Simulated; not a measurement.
**Ga16SnAs15 (cell with a defect): density, localisation and related maps**

```cif
data_structure
_symmetry_space_group_name_H-M 'P 1'
_symmetry_Int_Tables_number 1
_cell_length_a 9.7999
_cell_length_b 9.7999
_cell_length_c 9.7999
_cell_angle_alpha 109.471
_cell_angle_beta 109.471
_cell_angle_gamma 109.471
_cell_volume 724.50
loop_
_atom_site_label
_atom_site_type_symbol
_atom_site_fract_x
_atom_site_fract_y
_atom_site_fract_z
_atom_site_occupancy
Ga1 Ga 0.24961 0.99958 0.73906 1
Ga2 Ga 0.49742 0.74874 0.74842 1
Ga3 Ga 0.75129 0.50136 0.75186 1
Ga4 Ga 0.74801 0.99965 0.25031 1
Ga5 Ga 0.98998 0.99984 0.99943 1
Ga6 Ga 0.24952 0.73907 0.99870 1
Ga7 Ga 0.50063 0.49794 0.99924 1
Ga8 Ga 0.74799 0.25027 0.99908 1
Ga9 Ga 0.99873 0.24697 0.74832 1
Ga10 Ga 0.50067 0.99958 0.49752 1
Ga11 Ga 0.75122 0.75185 0.50074 1
Ga12 Ga 0.99889 0.74877 0.24675 1
Ga13 Ga 0.24963 0.49823 0.25024 1
Ga14 Ga 0.50999 0.25989 0.25956 1
Ga15 Ga 0.00235 0.50117 0.50081 1
Ga16 Ga 0.24959 0.25037 0.49748 1
Sn1 Sn 0.25027 0.99984 0.99960 1
As1 As 0.50146 0.74717 0.99926 1
As2 As 0.74976 0.49952 0.99930 1
As3 As 0.74976 0.99943 0.49932 1
As4 As 0.99710 0.99956 0.25080 1
As5 As 0.24974 0.74731 0.25062 1
As6 As 0.50199 0.50363 0.25164 1
As7 As 0.75380 0.25207 0.25170 1
As8 As 0.99735 0.25132 0.99932 1
As9 As 0.50120 0.99946 0.74663 1
As10 As 0.74599 0.74825 0.74786 1
As11 As 0.99810 0.74790 0.49517 1
As12 As 0.24990 0.49968 0.49936 1
As13 As 0.50216 0.25206 0.50338 1
As14 As 0.99784 0.49525 0.74737 1
As15 As 0.24967 0.25122 0.74676 1
```

The program warned that a starting moment wasn't kept; spin-polarised, but the moments vanished.

Method: DFT PBEsol, scalar-relativistic, plane waves, PAW.

In a PAW calculation such maps are meaningful between the atoms, not at the nuclei.

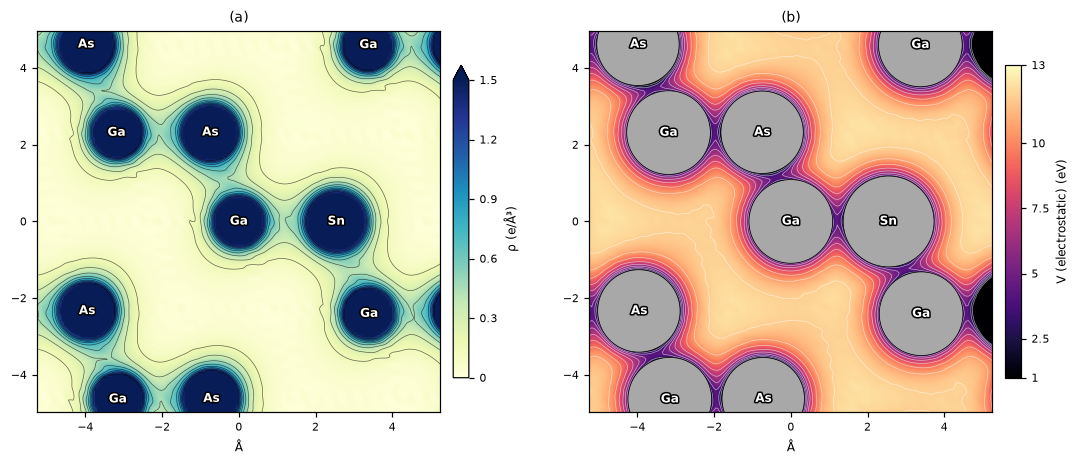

Figure 1. (a) valence pseudo-density; (b) electrostatic potential energy of an electron on the (001) plane of the calculation cell. Grey discs cover the atomic cores in the potential map.

### What do the fields say about this system?

Atoms in the plane: Ga, Sn and As.
Ga–As (2.44 Å): the density is about 0.47 e/Å³ at the midpoint.
Ga–Sn (2.55 Å): the density is about 0.48 e/Å³ at the midpoint, with its minimum of 0.41 e/Å³ about 1.1 Å from Ga.
The density dies away to nearly zero in the voids.
Outside the cores the potential energy rises away from the atoms and is highest about 2.4 Å from the nearest atoms; its zero is arbitrary.

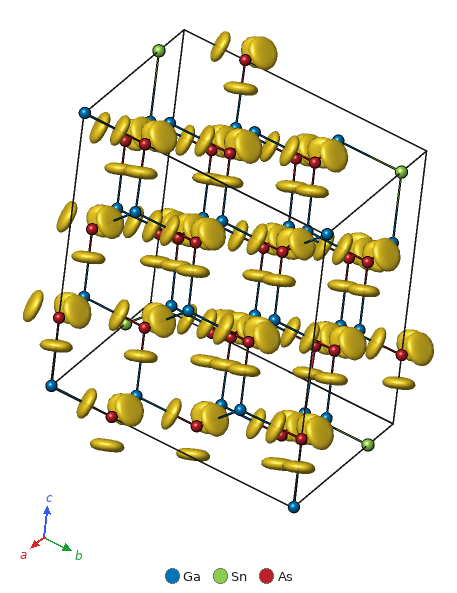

Figure 2. Isosurface of the ELF at 0.7 (yellow), seen slightly off an axis. Only the valence region is drawn (cores and ρ < 0.01 e/Å³ removed). Sticks mark near contacts.

### Identify the bonds, lone pairs and shells in this picture.

The surface consists of 60 regions between bonded As–Ga atoms, counted in one cell of 32 atoms. Any copies at cell faces, edges or corners count once. Along the contacts the grid gives the following. Ga–As (2.44 Å): the ELF peaks at about 0.80 between the atoms. Ga–Sn (2.55 Å): the ELF peaks at about 0.65 between the atoms.

### Does the calculation make it a metal, or give it a gap?

It has no gap at the Fermi level in this calculation.

Time and hardware: the PBEsol relaxation behind this (32 atoms in its input) took 26 min on 4 threads of Intel Xeon at 2.1 GHz (Emerald Rapids), with a peak memory of 6.1 GiB. Launch command: `dft run input.yaml --threads 4 --pin off --max-ram 8192MiB --backend cpu --events-out ev --progress --plain --runs-dir out`. The host was shared with other jobs. The program was a development build.
